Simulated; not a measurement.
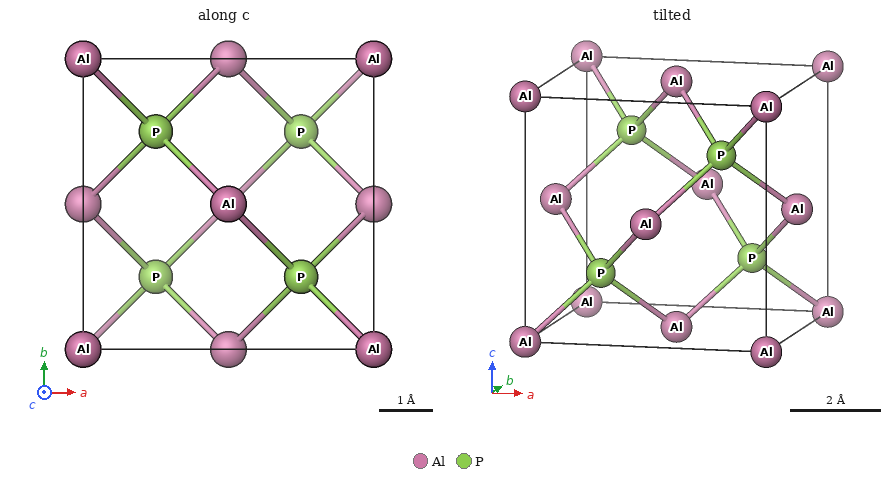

The image is a ball-and-stick drawing of a crystal, viewed along the c axis and slightly off an axis. Atoms at the boundary of the conventional unit cell (the box) are drawn once for each face, edge or corner they touch.

AlP, space group F-43m (No. 216), a = 5.54 Å, b = 5.54 Å, c = 5.54 Å, α = 90.00°, β = 90.00°, γ = 90.00°.

Results below were computed with DFT PBEsol, scalar-relativistic, plane waves, PAW; the settings were plane waves up to 420 eV, k-points about 0.25 Å⁻¹ apart, Gaussian smearing of 0.02 eV, no spin polarisation.

**Does it come out as a metal, or with a gap?**

A semiconductor at this level, with a gap of 1.52 eV on the k-mesh (the true edges may lie between mesh points, so the gap can be somewhat smaller).

Its origin is a structure listed in the Materials Project. It was relaxed with DFT PBEsol, scalar-relativistic, plane waves, PAW under a constraint or pressure on the cell, so some stress remains.

Timing: the run behind this (2 atoms in its input) took 4.6 s of wall time on one thread of Intel Xeon 6975P-C (Granite Rapids), with a peak memory of 0.36 GiB. The host was shared with other jobs. The program was a development build.
